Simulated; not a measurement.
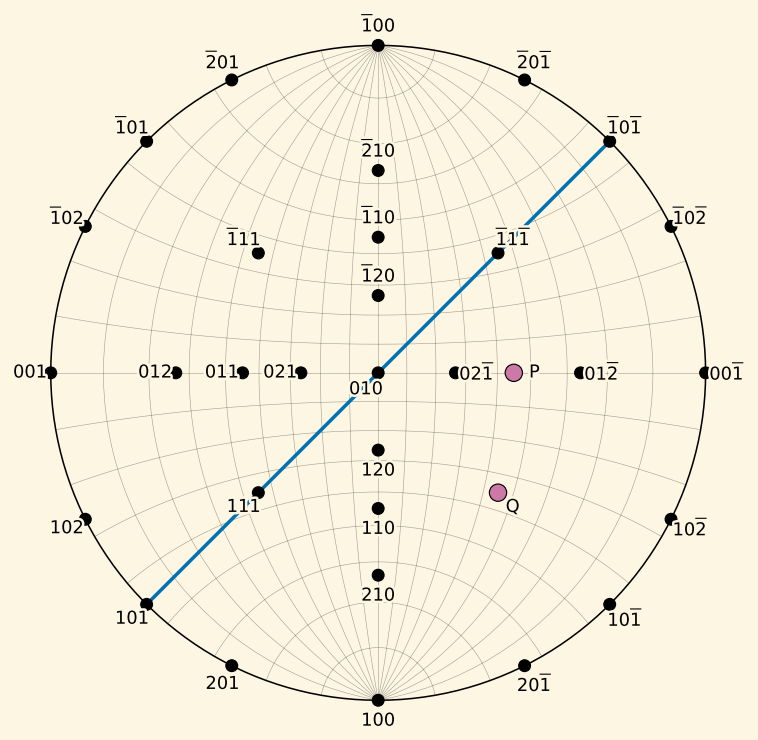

Crystal: KZnF3, the geometry relaxed with DFT PBEsol, scalar-relativistic, plane waves, PAW. Stereographic projection of plane normals (upper hemisphere) centred on (0 1 0). Geometry calculated from the standardised cell; symmetry tolerance 0.002 Å.

a = 4.052 Å, b = 4.052 Å, c = 4.052 Å, α = 90.00°, β = 90.00°, γ = 90.00°.

Index the poles marked P, Q.

P is (0 1 −1), 45.0° from the centre; Q is (1 1 −1), 54.7° from the centre.

Which zone does the coloured great circle trace?

The zone [1 0 −1]: its poles satisfy h − l = 0.

What is the angle between the normals of (−2 0 1) and (−1 0 2), and what are their d_hkl = 1/|g|?

36.9°; d = 1.812 Å and 1.812 Å.

Timing: a run of the PBEsol cell relaxation behind this (5 atoms in its input) took 8.9 s on one thread of Arm Neoverse V2, with a peak memory of 0.35 GiB. The host was shared with other jobs. The program was a development build.
